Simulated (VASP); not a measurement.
This input was run:

INCAR:
```
ALGO = Normal
EDIFF = 1E-7
ENCUT = 520
ISIF = 2
ISMEAR = 0
KPAR = 2
LASPH = T
LCHARG = F
LMIXTAU = T
LREAL = F
LWAVE = F
METAGGA = R2SCAN
NBANDS = 25
NELM = 100
PREC = Accurate
SIGMA = 0.02
```

KPOINTS:
```
k-points
0
Gamma
  8 8 8
```

POSCAR:
```
SiO2
1.0
   -2.4772904627      2.4772904627      3.6556712422
    2.4772904627     -2.4772904627      3.6556712422
    2.4772904627      2.4772904627     -3.6556712422
Si O
2 4
Direct
    0.7500000000      0.2500000000      0.5000000000
    0.0000000000      0.0000000000      0.0000000000
    0.8750000000      0.0282138700      0.6532138700
    0.7782138700      0.1250000000      0.1532138700
    0.9717861300      0.6250000000      0.8467861300
    0.3750000000      0.2217861300      0.3467861300
```

KPOINTS_OPT:
```
path GXYSGZS1NPY1Z,XP
20
line-mode
reciprocal
 0.0000000000  0.0000000000  0.0000000000  G
 0.0000000000  0.0000000000  0.5000000000  X

 0.0000000000  0.0000000000  0.5000000000  X
-0.2296093669  0.2296093669  0.5000000000  Y

-0.2296093669  0.2296093669  0.5000000000  Y
-0.3648046834  0.3648046834  0.3648046834  S

-0.3648046834  0.3648046834  0.3648046834  S
 0.0000000000  0.0000000000  0.0000000000  G

 0.0000000000  0.0000000000  0.0000000000  G
 0.5000000000  0.5000000000 -0.5000000000  Z

 0.5000000000  0.5000000000 -0.5000000000  Z
 0.3648046834  0.6351953166 -0.3648046834  S1

 0.3648046834  0.6351953166 -0.3648046834  S1
 0.0000000000  0.5000000000  0.0000000000  N

 0.0000000000  0.5000000000  0.0000000000  N
 0.2500000000  0.2500000000  0.2500000000  P

 0.2500000000  0.2500000000  0.2500000000  P
 0.5000000000  0.5000000000 -0.2296093669  Y1

 0.5000000000  0.5000000000 -0.2296093669  Y1
 0.5000000000  0.5000000000 -0.5000000000  Z

 0.0000000000  0.0000000000  0.5000000000  X
 0.2500000000  0.2500000000  0.2500000000  P
```

System: SiO2, space group I-42d (No. 122), 6 atoms in the primitive cell.

Level of theory: r2SCAN, VASP PAW PBE potentials, release 64 (Si, O), no spin polarisation, no spin-orbit coupling, 8×8×8 k mesh, 520 eV cutoff, Gaussian smearing of 0.02 eV; code VASP 6.6.1.

What does the calculation give for the electronic structure? The path is Γ–X–Y–Σ–Γ–Z–Σ1–N–P–Y1–Z|X–P.

The bands leave a gap. The gap along this path is 6.54 eV and direct: both edges lie at Γ. Two bands meet at the valence-band top at Γ: it is doubly degenerate (spin aside).

The PAW data sets were made with another functional. LDA, GGA and most meta-GGA functionals understate gaps. The usual form of SiO2 is α-quartz. In reduced coordinates of the cell that was run, X is (0, 0, 0.5), Y is (−0.23, 0.23, 0.5), Σ is (−0.365, 0.365, 0.365), Z is (0.5, 0.5, −0.5), Σ1 is (0.365, 0.635, −0.365), N is (0, 0.5, 0), P is (0.25, 0.25, 0.25) and Y1 is (0.5, 0.5, −0.23).

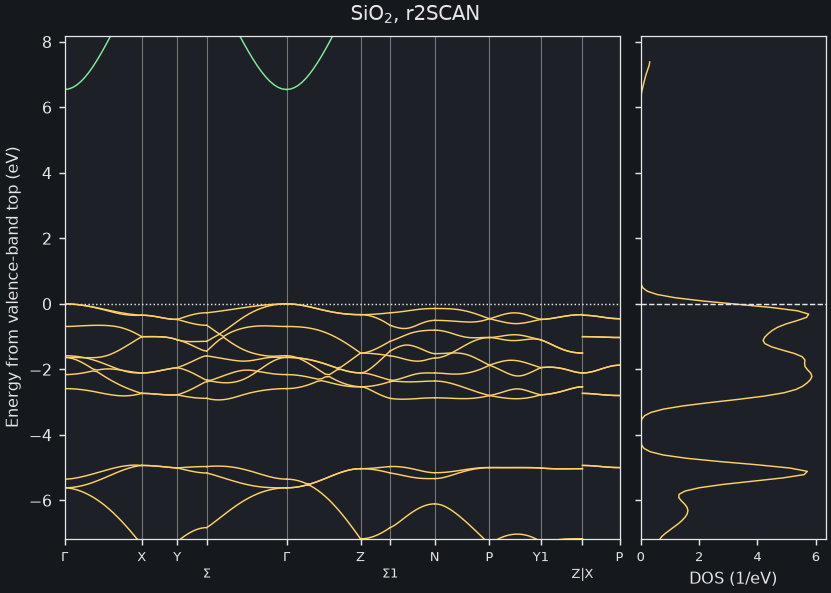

Band structure and density of states. Energies are counted from the top of the valence band. The DOS curve is built from the levels of the k mesh with Gaussians 0.55 eV wide, which also blur the band edges; ripples of that width can come from the mesh.

Timing: the r2SCAN band structure behind this (6 atoms in its input) took 6.2 min of wall time on 2 MPI ranks of Intel Xeon 6975P-C (Granite Rapids). The command was `mpirun -np 2 vasp_std > vasp.out`. The host was shared with other jobs, which can slow a run.
